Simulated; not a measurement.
**Single-point calculation, with input and output: GeSe$_{2}$**

System: GeSe$_{2}$ (I-42d, 6 atoms in the cell).
Method: DFT, PBEsol, paw_fr, spin-orbit coupling, PAW set soft_1.

The structure derives from a Materials Project entry. Figures and captions count atoms from 1; the log counts them from 0 in places.

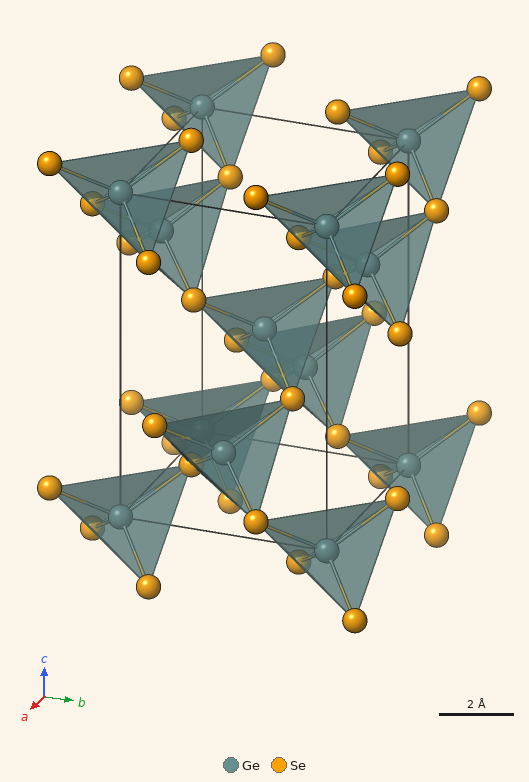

*The input geometry (polyhedral view of the cell 2 times as large as that of the calculation, set on its symmetry axes, seen at an oblique angle; polyhedra are completed across the faces of the cell). An atom can appear more than once, as a periodic image.*

The input:
```yaml
crystal:
  lattice:
    - [-3.0210259533, 3.0210259533, 4.8515020345]
    - [3.0210259533, -3.0210259533, 4.8515020345]
    - [3.0210259533, 3.0210259533, -4.8515020345]
  atoms:
    - { symbol: Ge, position: [0.75, 0.25, 0.5] }
    - { symbol: Ge, position: [0.0, 0.0, 0.0] }
    - { symbol: Se, position: [0.6399544785, 0.625, 0.5149544785] }
    - { symbol: Se, position: [0.375, 0.8899544785, 0.0149544785] }
    - { symbol: Se, position: [0.875, 0.3600455215, 0.9850455215] }
    - { symbol: Se, position: [0.1100455215, 0.125, 0.4850455215] }
basis:
  ecutwfc: 420
kpoints:
  mp_grid: { grid: [6, 6, 6] }
hamiltonian:
  xc: pbesol
  pseudopotentials: { kind: paw_fr, paw: { folder: soft_1 } }
scf:
  occupations: { method: gaussian, width: 0.02 }
output:
  forces: true
  eigenvalues: true
  stress: true
magnetization:
  noncollinear: true
  spin_orbit: true
```

Machine: 4 threads of Intel Xeon (Sapphire Rapids), 64 GiB of memory available, shared host.

Launch command:
```bash
dft run input.yaml --threads 4 --pin off --max-ram 8192MiB --backend cpu --events-out ev --progress --plain --runs-dir out
```

Log:
```
Warning: [file] the record states the generating functional pbe (its physics header spells it `PBE`), which answers neither for hamiltonian.xc's functional nor for the pbesol family's — results may be inconsistent (PPs are generated against a specific XC)
Warning: [file] the record states the generating functional pbe (its physics header spells it `PBE`), which answers neither for hamiltonian.xc's functional nor for the pbesol family's — results may be inconsistent (PPs are generated against a specific XC)
Engine: dft, x86_64-unknown-linux-gnu
Pseudopotentials: kind: paw_fr
Pseudopotential: Ge, paw, valence charge 14, recommended cutoff 420 eV (normal), [file]
Pseudopotential: Se, paw, valence charge 16, recommended cutoff 420 eV (normal), [file]
Functional definition: PBEsol
  exchange = pbesol_x
  correlation = pbesol_c
non-collinear run that drives no moment, with spin-orbit: no starting moment large enough to seed its density (crystal.atoms[].spin), no starting occupations that ask for one, no magnetisation constraint and no magnetic field, so the semilocal B_xc is pinned to zero
Crystal: 6 atoms, lattice volume = 177.111 Å³
Basis set: ecut = 420 eV, 3441 PW (Γ), exchange–correlation on 90×90×90 points (8 copies of the dense FFT grid, shifted against one another)
Bands: 112, of which v1, the nominal top of the filled ones, is band 92 counted from 1 (91 counted from 0)
Symmetry: 8 space group operations + 8 with time reversal
Magnetic group: BNS 122.334 (UNI 994), of the structure as read, at distance tolerance 5.6e-5 Å
k-points: 30 of 216 (time reversal used)
Projection manifold: j_resolved (fully-relativistic pseudo-atomic orbitals)
Non-local potential: Ge, projectors of the file, resolved by j, l = 0: 2, l = 1: 4, l = 2: 6, l = 3: 2
Non-local potential: Se, projectors of the file, resolved by j, l = 0: 2, l = 1: 4, l = 2: 6, l = 3: 2
PAW form: soft (Blöchl's): semilocal exchange-correlation on the pseudo side does not see the compensation charge
PAW frozen core: Ge, regenerated for the run's functional, and the local potential with it (the file was generated under x = pbe(κ = 0.804, μ = 0.2195149727645171), c = pbe(β = 0.06672455060314922))
PAW frozen core: Se, regenerated for the run's functional, and the local potential with it (the file was generated under x = pbe(κ = 0.804, μ = 0.2195149727645171), c = pbe(β = 0.06672455060314922))
PAW one-centre angular grid: Ge, 590 points (default); XC on 64 Gauss nodes
PAW one-centre angular grid: Se, 590 points (default); XC on 64 Gauss nodes
Initial density: superposition of atomic densities (chi_scale 0.1, normalization cell, long waves kept (reshape's long-wave potential 0.03 eV rms))
Initial wavefunctions: pseudopotential atomic-orbital guess
Functional: x = pbesol(κ = 0.804, μ = 0.12345679012345678), c = pbesol(β = 0.046)
SCF iter   1: F=—  HF=-30206.688083 eV  |F-HF|=—  |Δ(HF+E_count)|=         —  Δρ=3.62e-2  dr2=2.23e0  dr2_m=0.00e0 (ungated)  ethr=3.10e-3  |M|=0.00e0 ∫|m|=0.00e0 μB  |m|>n=0.0e0 m-floor=0.0e0 τ_xc=0.0e0  β_m=0.30  ⟨swp⟩=6.1  Hψ=13764  notcnv=0  defer=218
preconditioner: auto → Resta (q_TF=auto, 2.446 Å⁻¹)  ε∞=3.5  [insulator: Δε(μ)=1.478 eV  Ē_g=9.988 eV  σ=0.020 eV  W_gap=1.00  n_scr=50 (ndim 8)  ℏωp=15.8 eV  f_vac=0.124  D(μ)=0.00/eV (n_scr^D=0)  ε∞_Penn≈3.5]
spin=Noncollinear: Resta preconditioning applied to the charge; magnetization (m_x, m_y, m_z) channels mix plain (no charge-response kernel on spin).
SCF iter   2: F=—  HF=-30206.270052 eV  |F-HF|=—  |Δ(HF+E_count)|=   4.18e-1  Δρ=2.53e-2  dr2=9.40e-1  dr2_m=0.00e0 (ungated)  ethr=2.42e-3  |M|=0.00e0 ∫|m|=0.00e0 μB  |m|>n=0.0e0 m-floor=0.0e0 τ_xc=0.0e0  β_m=0.58  ⟨swp⟩=2.0  Hψ=4008  notcnv=0  defer=462
SCF iter   3: F=—  HF=-30205.954334 eV  |F-HF|=—  |Δ(HF+E_count)|=   3.16e-1  Δρ=5.44e-3  dr2=4.25e-2  dr2_m=0.00e0 (ungated)  ethr=1.02e-3  |M|=0.00e0 ∫|m|=0.00e0 μB  |m|>n=0.0e0 m-floor=0.0e0 τ_xc=0.0e0  β_m=0.59  ⟨swp⟩=2.2  Hψ=3758  notcnv=0  defer=462
SCF iter   4: F=—  HF=-30205.944623 eV  |F-HF|=—  |Δ(HF+E_count)|=   9.71e-3  Δρ=1.40e-3  dr2=4.71e-3  dr2_m=0.00e0 (ungated)  ethr=4.62e-5  |M|=0.00e0 ∫|m|=0.00e0 μB  |m|>n=0.0e0 m-floor=0.0e0 τ_xc=0.0e0  β_m=0.72  ⟨swp⟩=2.2  Hψ=4612  notcnv=0  defer=462
SCF iter   5: F=—  HF=-30205.946868 eV  |F-HF|=—  |Δ(HF+E_count)|=   2.25e-3  Δρ=4.68e-4  dr2=4.25e-4  dr2_m=0.00e0 (ungated)  ethr=5.12e-6  |M|=0.00e0 ∫|m|=0.00e0 μB  |m|>n=0.0e0 m-floor=0.0e0 τ_xc=0.0e0  β_m=0.86  ⟨swp⟩=2.0  Hψ=4596  notcnv=0  defer=462
SCF iter   6: F=—  HF=-30205.947344 eV  |F-HF|=—  |Δ(HF+E_count)|=   4.75e-4  Δρ=9.23e-5  dr2=1.53e-5  dr2_m=0.00e0 (ungated)  ethr=4.62e-7  |M|=0.00e0 ∫|m|=0.00e0 μB  |m|>n=0.0e0 m-floor=0.0e0 τ_xc=0.0e0  β_m=0.77  ⟨swp⟩=2.0  Hψ=4458  notcnv=0  defer=462
SCF iter   7: F=—  HF=-30205.947387 eV  |F-HF|=—  |Δ(HF+E_count)|=   4.32e-5  Δρ=4.79e-5  dr2=3.84e-6  dr2_m=0.00e0 (ungated)  ethr=1.67e-8  |M|=0.00e0 ∫|m|=0.00e0 μB  |m|>n=0.0e0 m-floor=0.0e0 τ_xc=0.0e0  β_m=0.88  ⟨swp⟩=2.0  Hψ=6120  notcnv=0  defer=462
SCF iter   8: F=—  HF=-30205.947396 eV  |F-HF|=—  |Δ(HF+E_count)|=   9.36e-6  Δρ=9.85e-6  dr2=2.50e-7  dr2_m=0.00e0 (ungated)  ethr=4.17e-9  |M|=0.00e0 ∫|m|=0.00e0 μB  |m|>n=0.0e0 m-floor=0.0e0 τ_xc=0.0e0  β_m=0.89  ⟨swp⟩=2.0  Hψ=5658  notcnv=0  defer=462
SCF iter   9: F=-30205.947397 eV  HF=-30205.947397 eV  |F-HF|=3.59e-8  |Δ(HF+E_count)|=   4.81e-7  Δρ=2.89e-6  dr2=1.84e-8  dr2_m=0.00e0 (ungated)  ethr=1.09e-10  |M|=0.00e0 ∫|m|=0.00e0 μB  |m|>n=0.0e0 m-floor=0.0e0 τ_xc=0.0e0  ⟨swp⟩=12.4  Hψ=18789  notcnv=0
SCF 1 converged in 9 iterations: F = -30205.947397 eV  dr2 = 1.84e-8
  greatest PAW one-centre occupation: 0.999 electrons in one spin orbital (limit 2), on the Se atom at site 2 (counted from 0), in its partial waves of l = 2
```

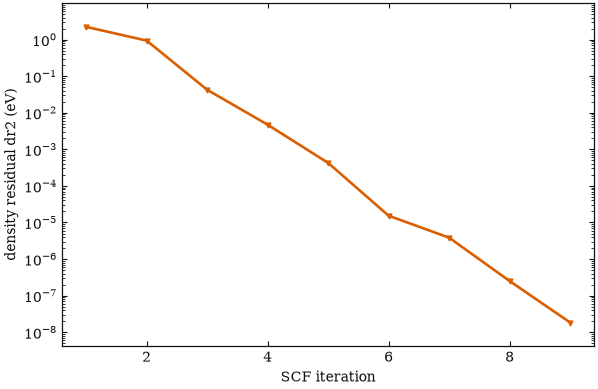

*Convergence of the self-consistent field: density residual dr2 against the SCF iteration.*

The residual falls at every step.

```
SCF converged after 9 iterations
Magnetization: |M| = 0.0000 μB,  M = (+0.0000, +0.0000, +0.0000) μB
Absolute magnetization: 0.0000 μB (∫|m|)
  site 0: m = (+0.0000, +0.0000, +0.0000) μB, |m| = 0.0000 μB  (R = 0.99 Å)
  site 1: m = (+0.0000, +0.0000, +0.0000) μB, |m| = 0.0000 μB  (R = 0.99 Å)
  site 2: m = (+0.0000, +0.0000, +0.0000) μB, |m| = 0.0000 μB  (R = 0.99 Å)
  site 3: m = (+0.0000, +0.0000, +0.0000) μB, |m| = 0.0000 μB  (R = 0.99 Å)
  site 4: m = (+0.0000, +0.0000, +0.0000) μB, |m| = 0.0000 μB  (R = 0.99 Å)
  site 5: m = (+0.0000, +0.0000, +0.0000) μB, |m| = 0.0000 μB  (R = 0.99 Å)
Free energy (F): -30205.947397 eV
Harris-Foulkes:  -30205.947397 eV  (|F-HF|=3.59e-8)
Internal energy: -30205.947397 eV  (E = F + TS)
E sigma→0 (E₀):  -30205.947397 eV
Fermi energy:    5.410820 eV
--- Per-component energies (eV) ---
  E_band       = -2118.902448
  E_kinetic    = 622.093425
  E_local      = -17204.202084  (includes V_loc(G=0)·N_el)
  E_nonlocal   = -966.638954
  E_hartree    = 8632.414755
  E_xc         = -475.557155
  E_vxc        = -485.130416  (∫ρ·V_xc dr)
  E_paw        = -12296.840036  (= ΣΔE_a)
  E_vpaw       = -1349.849055  (= ΣTr[D̂ρ^β])
  E_aug_tail   = -0.001430  (compensation charges beyond the density's cutoff)
  E_ewald      = -8523.106250
  E_core_change = 5.890331  (= ΣΔE_core)
  E_smearing   = -0.000000  (= −TS)
  E_closure    = -0.000000  (closes the sum)
  Σ components = -30205.947397   (vs F -30205.947397, Δ=0.00e0)
--- Forces (eV/Å), atoms counted from 1 ---
  atom   1  Ge     0.00000000     0.00000000    -0.00000000
  atom   2  Ge    -0.00000000     0.00000000    -0.00000000
  atom   3  Se     0.00000000     0.17897652    -0.00000000
  atom   4  Se     0.17897652    -0.00000000    -0.00000000
  atom   5  Se    -0.17897652    -0.00000000     0.00000000
  atom   6  Se     0.00000000    -0.17897652     0.00000000
  max |Σ_I F_I| component: 5.55e-17 eV/Å
--- Stress (GPa, compression-positive) ---
       -2.107034      -0.000000      -0.000000
       -0.000000      -2.107034       0.000000
       -0.000000       0.000000      -2.019218
  P = ⅓ Tr σ = -2.0778 GPa (-20.778 kbar)
--- Band table (eV; the first three rows and the last of 30) ---
  k-point 0: bands = ["-42.9878", "-42.9878", "-42.9878", "-42.9878", "-42.9877", "-42.9877", "-42.9876", "-42.9876", "-42.8215", "-42.8215", "-42.8214", "-42.8214", "-42.8214", "-42.8214", "-42.8213", "-42.8213", "-42.1222", "-42.1222", "-42.1221", "-42.1221", "-42.1221", "-42.1221", "-42.1219", "-42.1219", "-41.9856", "-41.9856", "-41.9856", "-41.9856", "-41.9855", "-41.9855", "-41.9855", "-41.9855", "-41.9078", "-41.9078", "-41.9077", "-41.9077", "-41.9077", "-41.9077", "-41.9076", "-41.9076", "-20.3854", "-20.3854", "-20.3829", "-20.3829", "-20.3811", "-20.3811", "-20.3771", "-20.3771", "-19.8134", "-19.8134", "-19.8093", "-19.8093", "-19.7936", "-19.7936", "-19.7929", "-19.7929", "-19.7907", "-19.7907", "-19.7895", "-19.7895", "-9.2634", "-9.2634", "-7.4919", "-7.4919", "-7.4846", "-7.4846", "-7.1429", "-7.1429", "-4.2737", "-4.2737", "-1.2383", "-1.2383", "0.2779", "0.2779", "0.2886", "0.2886", "1.0943", "1.0943", "1.4944", "1.4944", "2.8485", "2.8485", "2.9168", "2.9168", "2.9857", "2.9857", "4.0653", "4.0653", "4.3601", "4.3601", "4.6548", "4.6548", "6.1845", "6.1845", "7.0222", "7.0222", "7.2758", "7.2758", "8.8419", "8.8419", "8.9830", "8.9830", "9.4877", "9.4877", "10.9914", "10.9914", "11.2531", "11.2531", "11.2664", "11.2664", "12.2771", "12.2771"]
  k-point 1: bands = ["-42.9878", "-42.9878", "-42.9878", "-42.9878", "-42.9877", "-42.9877", "-42.9877", "-42.9876", "-42.8215", "-42.8214", "-42.8214", "-42.8214", "-42.8214", "-42.8214", "-42.8214", "-42.8213", "-42.1222", "-42.1222", "-42.1222", "-42.1221", "-42.1221", "-42.1221", "-42.1219", "-42.1219", "-41.9856", "-41.9856", "-41.9856", "-41.9855", "-41.9855", "-41.9855", "-41.9855", "-41.9855", "-41.9078", "-41.9078", "-41.9077", "-41.9077", "-41.9077", "-41.9077", "-41.9076", "-41.9076", "-20.3857", "-20.3847", "-20.3830", "-20.3829", "-20.3814", "-20.3806", "-20.3775", "-20.3773", "-19.8144", "-19.8116", "-19.8107", "-19.8081", "-19.7947", "-19.7936", "-19.7930", "-19.7921", "-19.7914", "-19.7903", "-19.7896", "-19.7892", "-9.1541", "-9.1536", "-7.6448", "-7.6431", "-7.5185", "-7.5167", "-7.1997", "-7.1966", "-4.0774", "-4.0741", "-1.5624", "-1.5356", "0.3733", "0.3821", "0.5441", "0.6046", "1.2413", "1.2730", "1.4181", "1.4516", "2.8538", "2.8969", "2.9114", "2.9563", "3.1617", "3.1878", "3.6985", "3.8207", "4.0850", "4.1674", "4.3522", "4.4190", "6.6176", "6.6631", "7.0564", "7.1098", "7.7177", "7.7376", "8.7037", "8.7179", "9.0191", "9.0489", "9.5381", "9.5489", "10.5500", "10.6078", "10.7572", "10.7777", "11.8744", "11.8783", "12.0161", "12.0490"]
  k-point 2: bands = ["-42.9878", "-42.9878", "-42.9878", "-42.9878", "-42.9877", "-42.9877", "-42.9877", "-42.9876", "-42.8215", "-42.8214", "-42.8214", "-42.8214", "-42.8214", "-42.8214", "-42.8214", "-42.8213", "-42.1222", "-42.1222", "-42.1222", "-42.1221", "-42.1221", "-42.1220", "-42.1220", "-42.1219", "-41.9856", "-41.9856", "-41.9856", "-41.9855", "-41.9855", "-41.9855", "-41.9854", "-41.9854", "-41.9078", "-41.9077", "-41.9077", "-41.9077", "-41.9077", "-41.9077", "-41.9076", "-41.9076", "-20.3855", "-20.3838", "-20.3838", "-20.3828", "-20.3806", "-20.3802", "-20.3784", "-20.3781", "-19.8144", "-19.8123", "-19.8096", "-19.8075", "-19.7955", "-19.7943", "-19.7935", "-19.7921", "-19.7910", "-19.7899", "-19.7898", "-19.7889", "-8.8517", "-8.8506", "-8.0010", "-7.9990", "-7.5552", "-7.5521", "-7.3550", "-7.3511", "-3.5835", "-3.5764", "-2.2095", "-2.1898", "0.7126", "0.7439", "0.9690", "1.0201", "1.1711", "1.2504", "1.6776", "1.6980", "2.4391", "2.4954", "2.9043", "3.0294", "3.5815", "3.5946", "3.7090", "3.8741", "4.0195", "4.0992", "4.1725", "4.1830", "6.5863", "6.7186", "6.7809", "6.8770", "8.1654", "8.1852", "8.6826", "8.7937", "9.0016", "9.0496", "9.3645", "9.4185", "9.7490", "9.7736", "10.9440", "10.9520", "11.6440", "11.6483", "11.9968", "12.0105"]
  k-point 29: bands = ["-42.9878", "-42.9878", "-42.9878", "-42.9878", "-42.9877", "-42.9877", "-42.9877", "-42.9877", "-42.8214", "-42.8214", "-42.8214", "-42.8214", "-42.8214", "-42.8214", "-42.8214", "-42.8214", "-42.1222", "-42.1222", "-42.1222", "-42.1222", "-42.1220", "-42.1220", "-42.1220", "-42.1220", "-41.9856", "-41.9856", "-41.9856", "-41.9856", "-41.9855", "-41.9855", "-41.9855", "-41.9855", "-41.9077", "-41.9077", "-41.9077", "-41.9077", "-41.9076", "-41.9076", "-41.9076", "-41.9076", "-20.3841", "-20.3841", "-20.3841", "-20.3841", "-20.3791", "-20.3791", "-20.3791", "-20.3791", "-19.8112", "-19.8112", "-19.8112", "-19.8112", "-19.7935", "-19.7935", "-19.7935", "-19.7935", "-19.7899", "-19.7899", "-19.7899", "-19.7899", "-8.4318", "-8.4318", "-8.4318", "-8.4318", "-7.5406", "-7.5406", "-7.5406", "-7.5406", "-2.8151", "-2.8151", "-2.8151", "-2.8151", "1.0004", "1.0004", "1.0004", "1.0004", "2.4160", "2.4160", "2.4160", "2.4160", "2.5580", "2.5580", "2.5580", "2.5580", "2.8135", "2.8135", "2.8135", "2.8135", "4.2182", "4.2182", "4.2182", "4.2182", "6.1670", "6.1670", "6.1670", "6.1670", "7.5262", "7.5262", "7.5262", "7.5262", "9.0829", "9.0829", "9.0829", "9.0829", "11.1756", "11.1756", "11.1756", "11.1756", "11.2665", "11.2665", "11.2665", "11.2665"]
```

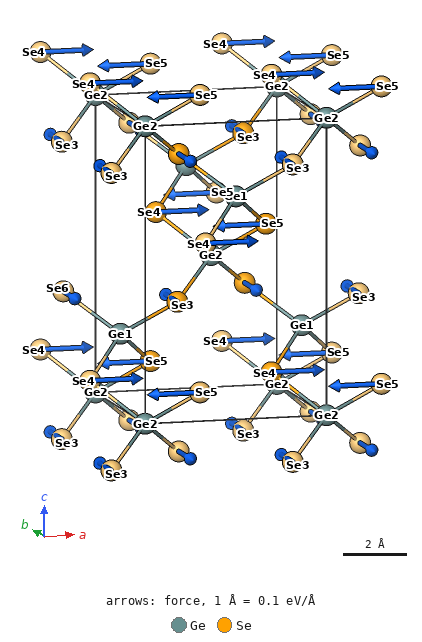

*Forces on the atoms as blue arrows (ball-and-stick view of the cell 2 times as large as that of the calculation, set on its symmetry axes, seen slightly off an axis; neighbours outside the cell are drawn fainter; atoms are numbered from 1 in the order of the input).*

The largest act on all 4 Se atoms (0.18 eV/Å). The geometry is not a stationary point of this energy.

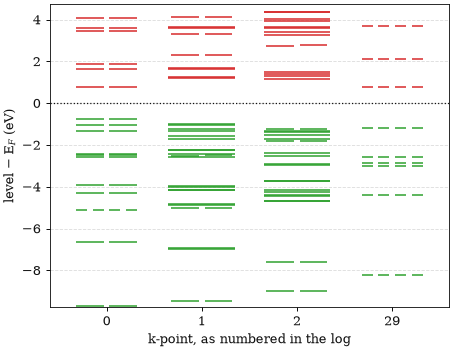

*Kohn–Sham levels near the Fermi level (dotted) at the few k-points that the log prints; levels within 0.02 eV of each other stand side by side.*

Among these points the highest filled and lowest empty levels are 1.51 eV apart, which is the gap on the mesh.

Summary:

```tsv
quantity	value
outcome	converged
space group (tolerance 0.01 Å)	I-42d (122)
electrons treated	92
free energy	−30205.9474 eV
Fermi energy	5.411 eV
gap on the k-point mesh	1.51 eV
net moment of the cell	0.00 μB
integrated absolute moment	0.00 μB
pressure	−2.08 GPa
largest force (length of the vector)	0.179 eV/Å
wall time	40 s (CPU time 2.6 min)
peak memory	2.2 GiB
```

Settings chosen away from the usual ones: hamiltonian.xc set to pbesol (from pbe); hamiltonian.pseudopotentials set to {"kind": "paw_fr"}; magnetization set to {"noncollinear": true, "spin_orbit": true}. Warnings of the run: the PAW datasets were made with another functional.
